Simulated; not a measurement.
**A Fermi-surface study of YSe (Fm-3m)**

```
Y Se
1.0
     0.00000    2.85150    2.85150
     2.85150    0.00000    2.85150
     2.85150    2.85150    0.00000
Y Se
1 1
Direct
  0.50000 0.50000 0.50000
  0.00000 0.00000 0.00000
```

The calculation used an electronic-structure code, DFT PBE, scalar-relativistic, plane waves, PAW; levels and slopes on a dense k mesh at the converged density. No spin polarisation. k mesh for the levels: 34×34×34. Cell and positions as given, without relaxation.

### 1. The sheets

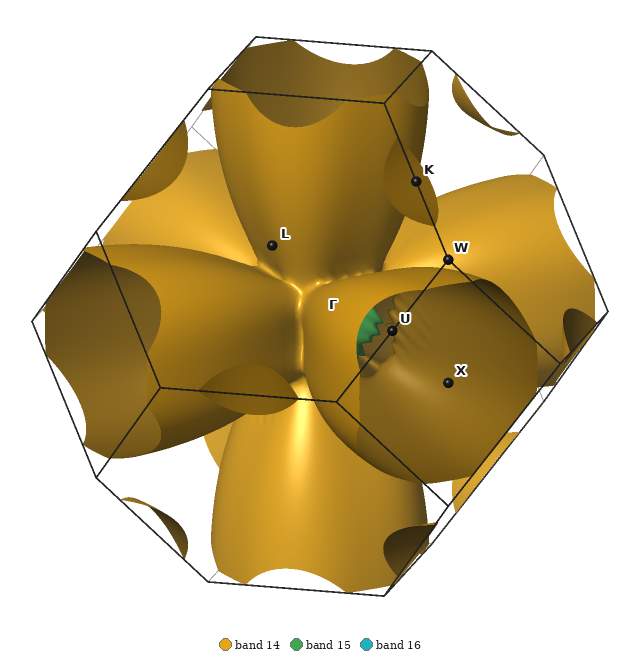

The figure shows the computed Fermi surface of this crystal. Each colour is one band. The brighter face of a sheet looks towards empty states.

**What does each sheet look like, and where are the electron and hole pockets?**

Three bands cross the Fermi level; this is a three-dimensional metal.

Band 14: an open network that joins neighbouring zones in all directions (the band is filled at Γ and X and empty at L).
Band 15: one electron pocket centred at Γ (0.63 % of the zone).
Band 16: one electron pocket centred at Γ (0.32 % of the zone).

### 2. Weight on the atoms

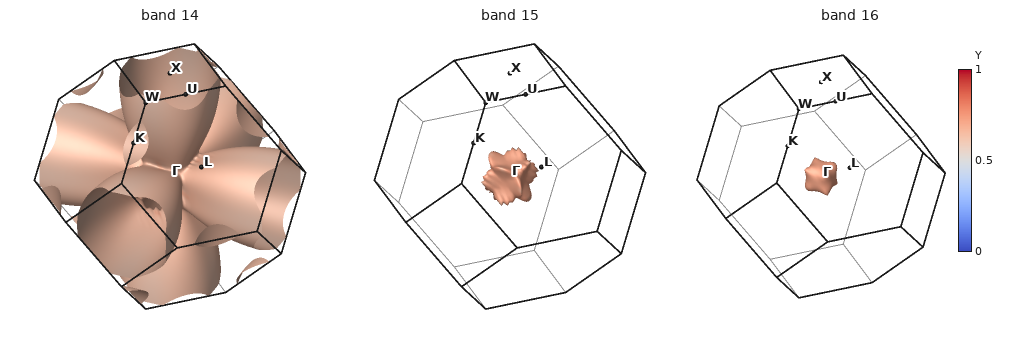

Fermi surface of this crystal, coloured by the weight of the states on Y (Voronoi cells).

**How much Y character do the sheets have, and what else?**

Band 14: Y (64 %) and Se (36 %). Band 15: Y (71 %) and Se (29 %). Band 16: Y (72 %) and Se (28 %).

### 3. Speeds

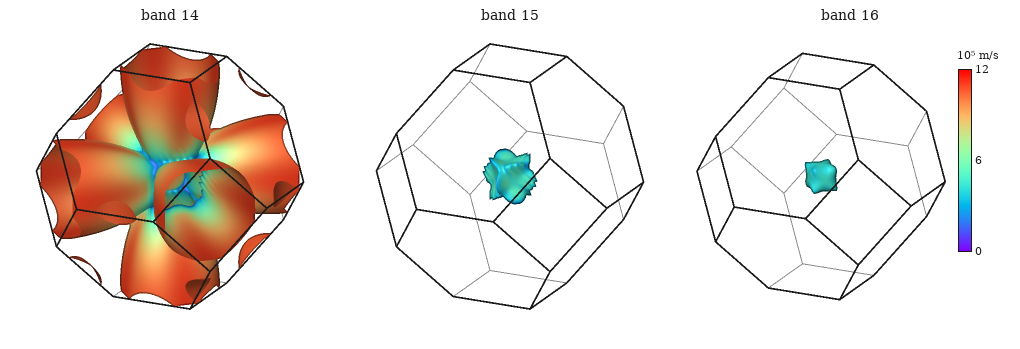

Fermi surface of this crystal, coloured by the Fermi speed.

**How fast are the electrons on each sheet?**

Band 14: 4.4 to 11 × 10⁵ m/s over most of the sheet, 8.6 × 10⁵ m/s on average over states. Band 15: 2.8 to 5.4 × 10⁵ m/s over most of the sheet, 4.2 × 10⁵ m/s on average over states. Band 16: 3.9 to 4.7 × 10⁵ m/s over most of the sheet, 4.2 × 10⁵ m/s on average over states.

**Which of these bands adds most to the density of states at the Fermi level?**

Band 14, with 0.87 of 1.0 states/eV per cell.

### 4. Cuts and bands

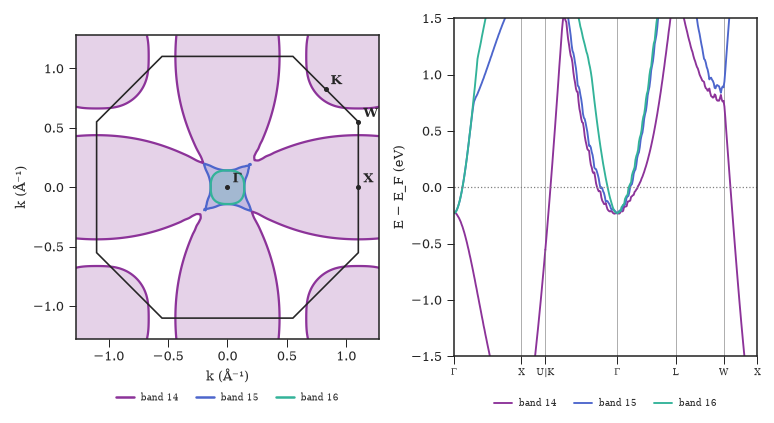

This crystal: cut through the Fermi surface in the plane through Γ, X and W, filled states shaded, and the bands that cross the Fermi level.

**Give each band's level at the labelled points, in eV from the Fermi level.**

```
   band      Γ      X      L
band 14  −0.23  below  above
band 15  −0.23  above  above
band 16  −0.23  above  above
```

Negative values are filled states; "above" and "below" lie outside the plotted window.

Spin-orbit coupling is left out; with Y and Se it can split, shift or remove sheets. Necks and pockets thinner than about two mesh steps aren't resolved, so separate pockets may in truth be joined.

The run (self-consistency and the dense mesh) took 40 s on 1 thread of Arm Neoverse V1 (shared host), peak memory 0.69 GiB.
